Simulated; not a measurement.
Al₂O₃

```
Al O
1.0
     4.66610    0.00000    0.00000
     0.00000    9.66100    0.00000
     0.00000    0.00000    3.00303
Al O
4 6
Direct
  0.42567 0.33008 0.50000
  0.57433 0.66992 0.50000
  0.92567 0.16992 0.00000
  0.07433 0.83008 0.00000
  0.74670 0.22561 0.50000
  0.00000 0.00000 0.00000
  0.75330 0.72561 0.00000
  0.24670 0.27439 0.00000
  0.25330 0.77439 0.50000
  0.50000 0.50000 0.50000
```

Space group Pnnm; a cell that goes back to a database of computed crystals (as listed there, or changed since), not necessarily the ambient phase.

Method: DFT PBEsol, plane waves, PAW.

Question: Predict the valence pseudo-density and electron localisation function between the atoms.

Answer: Al–O (1.68 Å): ρ at the midpoint is about 0.9 e/Å³; the ELF peaks at about 0.85 in the valence shell of O, 0.7 Å from its nucleus, and is about 0.80 at the midpoint.
Al–O (1.81 Å): ρ is about 0.7 e/Å³ halfway; the ELF peaks at about 0.85 in the valence shell of O, 0.7 Å from its nucleus, and is about 0.80 at the midpoint.

Question: Metal or insulator at this level of theory?

Answer: It is gapped, with a Kohn–Sham gap of 3.4 eV on the k-point mesh (the band edges may lie off the mesh, which would make the gap smaller).

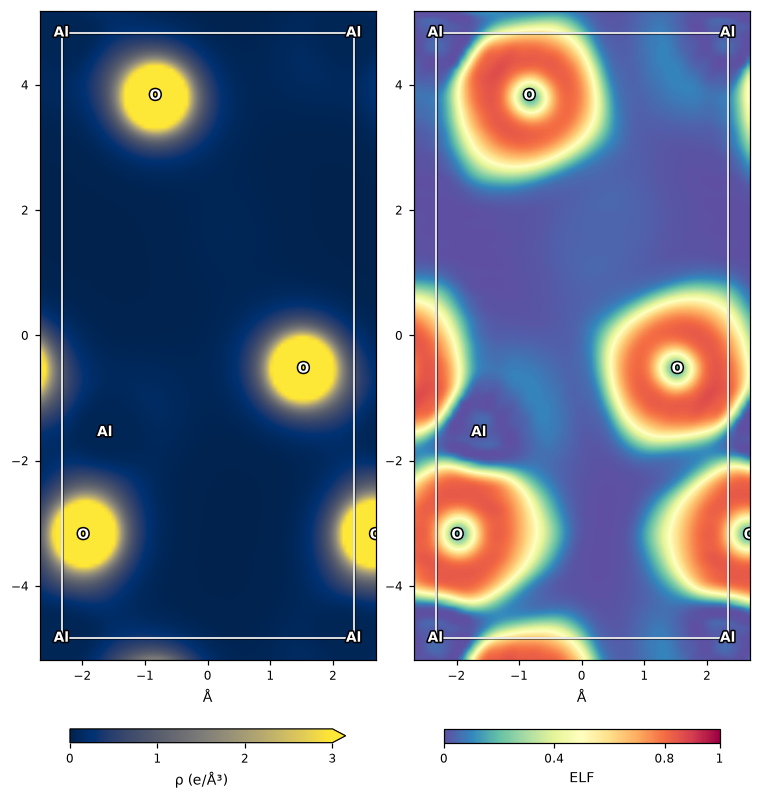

Computed valence pseudo-density and electron localisation function on the (001) plane of the conventional cell, in this order. 

Core electrons are frozen (PAW), and the valence fields are smoothed inside the atomic spheres.

Time and hardware: the run behind this (10 atoms in its input) took 84 s on one thread of Arm Neoverse V1. The host was shared, and the program was a development build.
